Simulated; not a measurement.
A periodic structure is given below.

```cif
data_structure
_symmetry_space_group_name_H-M 'P 1'
_symmetry_Int_Tables_number 1
_cell_length_a 3.2044
_cell_length_b 3.2044
_cell_length_c 5.4562
_cell_angle_alpha 72.923
_cell_angle_beta 72.923
_cell_angle_gamma 60.000
_cell_volume 45.65
loop_
_atom_site_label
_atom_site_type_symbol
_atom_site_fract_x
_atom_site_fract_y
_atom_site_fract_z
_atom_site_occupancy
Co1 Co 0.00000 0.00000 0.00000 1
Co2 Co 0.50000 0.50000 0.50001 1
O1 O 0.62399 0.62399 0.12802 1
O2 O 0.12396 0.12396 0.62811 1
```

Question: Work out the structure from the coordinates.

Answer: The stoichiometry is CoO. Strictly the space group is R3m (No. 160, within 0.01 Å). It is a distorted form of a face-centred cubic structure, space group F-43m (No. 216) within 0.25 Å: zinc blende (sphalerite type). One cell contains 2 Co, 2 O, 4 atoms in all. Co is linked to four O in a tetrahedral arrangement at 1.91 to 1.96 Å. O bonds to four Co in a tetrahedral arrangement at 1.91 to 1.96 Å. The bonds build a three-dimensional framework.

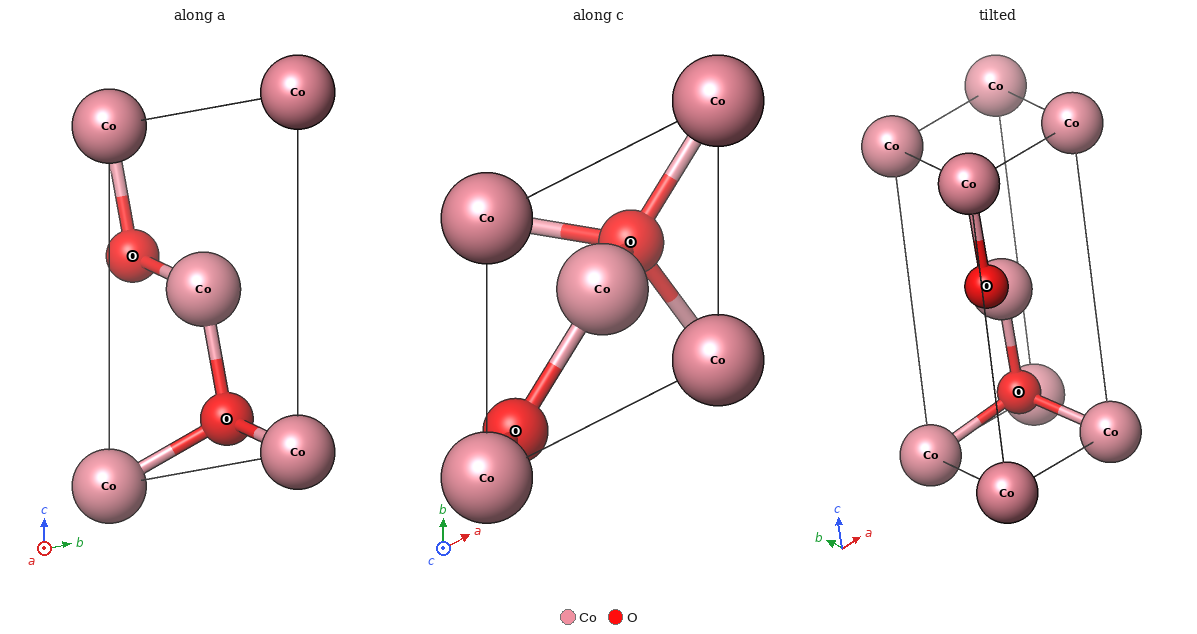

An orthographic ball-and-stick view of the structure, along the a axis, along the c axis and slightly off an axis. One unit cell is framed, with atoms on its boundary repeated. Colours: cobalt pink, oxygen red.

The model was built from a structure based on an entry of the Materials Project. Earlier steps of the study may have refined or changed the cell and positions. A calculation with the program used it as input.

At this level of theory the cell isn't at rest (compressed, at 7 GPa), so its distances can differ from those at equilibrium, the more so the softer the solid.

Time and hardware: the PBE+U+D3(BJ) single point behind this (4 atoms in its input) took 18 s on 2 threads of AMD EPYC (Zen 3), with a peak memory of 0.4 GiB. The command was `dft run input.yaml --threads 2 --pin off --max-ram 5120MiB --backend cpu --events-out ev --progress --plain --runs-dir out`. The host was shared with other jobs. The program was a development build.
